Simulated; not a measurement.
Given this structure:

```
CELL_PARAMETERS angstrom
3.20347 0.00000 0.00000
0.00000 3.20347 0.00000
0.00000 0.00000 7.82397
ATOMIC_POSITIONS crystal
Si 0.00000 0.00000 0.33409
Si 0.50000 0.50000 0.16591
W 0.00000 0.00000 0.00000
Si 0.50000 0.50000 0.83409
Si 0.00000 0.00000 0.66591
W 0.50000 0.50000 0.50000
```

> Work out the structure from the coordinates.

This is Si2W. The lattice is body-centred tetragonal and the space group I4/mmm (No. 139). It has 6 atoms to the cell (4 Si, 2 W). The coordination shell of W holds ten Si at 2.61 Å. Not all metal-metal contacts are counted. The bonds build a three-dimensional framework.

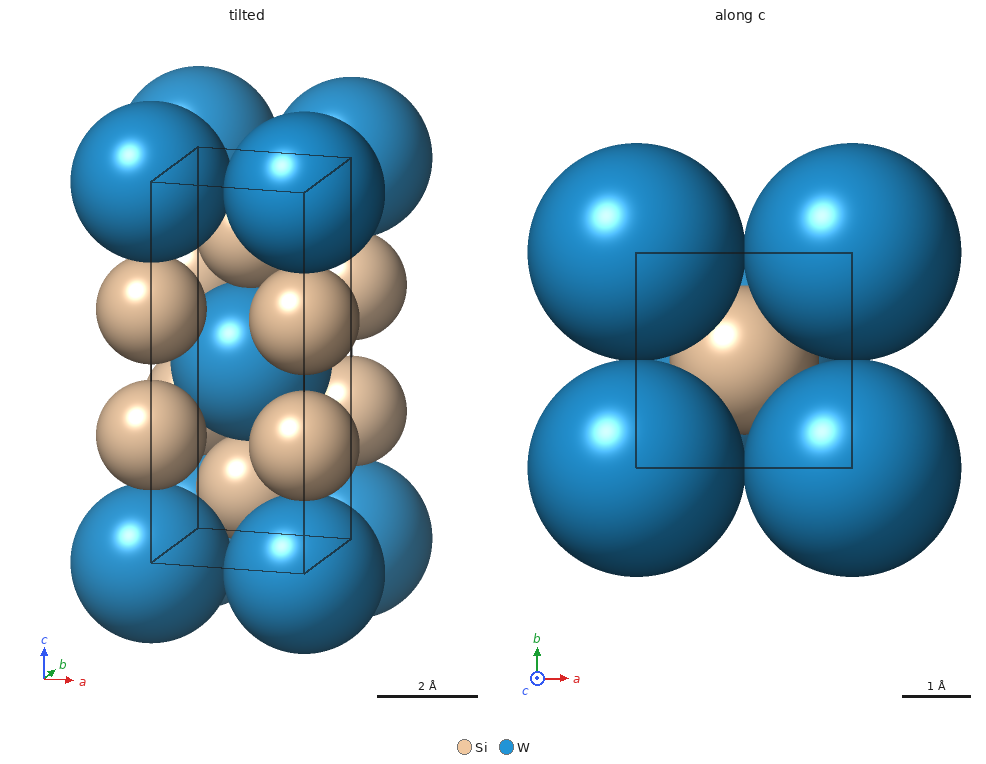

Space-filling drawing of the structure, looking slightly off an axis and along the c axis. The conventional unit cell is outlined; an atom on or near a face, edge or corner is repeated at each equivalent position. Colours: silicon light orange, tungsten blue.

Provenance: a structure as deposited in the Crystallography Open Database. It was relaxed with DFT PBE, scalar-relativistic, plane waves, PAW under a constraint or pressure on the cell, so some stress remains.

At this level of theory the cell isn't at rest (compressed, at 5 GPa), so its distances can differ from those at equilibrium, the more so the softer the solid.

Cost: the PBE cell relaxation behind this (3 atoms in its input) took 1.8 min of wall time on one thread of Intel Xeon Platinum 8259CL (Skylake/Cascade Lake), with a peak memory of 0.64 GiB. Command: `dft run input.yaml --threads 1 --pin off --max-ram 3072MiB --backend cpu --events-out ev --progress --plain --runs-dir out`. The host was shared with other jobs. The program was a development build.
